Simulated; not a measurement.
System: Ru.

```cif
data_structure
_symmetry_space_group_name_H-M 'P 1'
_symmetry_Int_Tables_number 1
_cell_length_a 2.7014
_cell_length_b 2.7014
_cell_length_c 6.4902
_cell_angle_alpha 90.000
_cell_angle_beta 89.982
_cell_angle_gamma 120.000
_cell_volume 41.02
loop_
_atom_site_label
_atom_site_type_symbol
_atom_site_fract_x
_atom_site_fract_y
_atom_site_fract_z
_atom_site_occupancy
Ru1 Ru 0.33333 0.66667 0.66667 1
Ru2 Ru 0.00000 0.00000 0.00000 1
Ru3 Ru 0.66667 0.33333 0.33333 1
```

Space group R-3m (the run itself found C2/m); changed on purpose from its base cell (band edges of the strained film's bulk); computed pressure about −7 GPa in this cell; computed without spin polarisation.

Theory: DFT PBEsol, scalar-relativistic, plane waves, PAW.

Predict the valence pseudo-density and electron localisation function between the atoms.

Answer. Ru–Ru (2.67 Å): ρ at the midpoint is about 0.41 e/Å³; the ELF is about 0.30 at the midpoint.

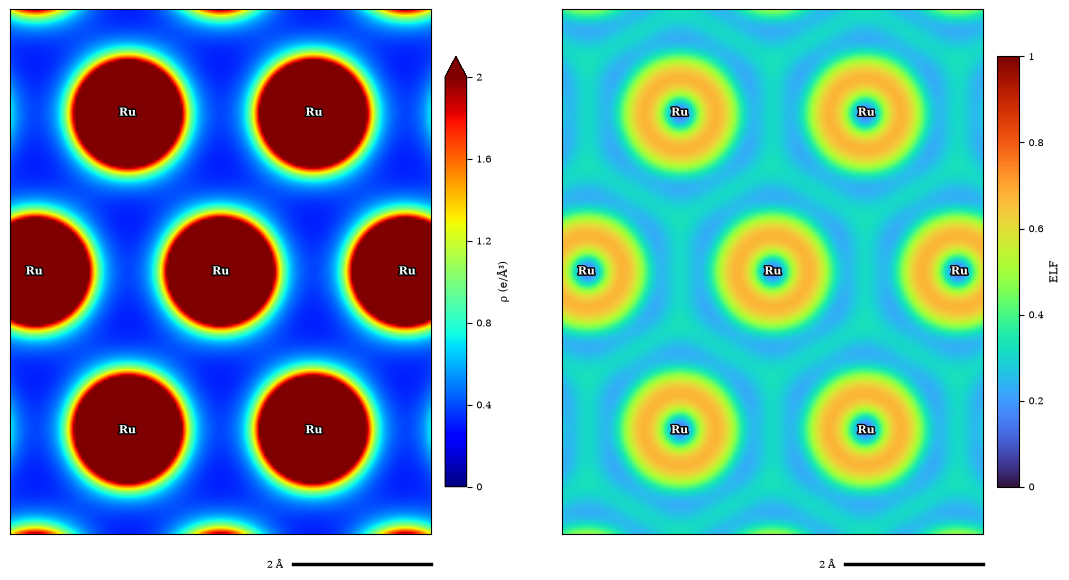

Computed valence pseudo-density and electron localisation function on the (011̄) plane of the conventional cell, in this order. 

In a PAW calculation such maps are meaningful between the atoms, not at the nuclei.

The PBEsol single point behind this took 3.6 s of wall time on 2 threads (processor not recorded). Launch command: `dft run input.yaml --threads 2 --pin off --max-ram 6144MiB --backend cpu --events-out ev --progress --plain --runs-dir out`. The program was a development build.
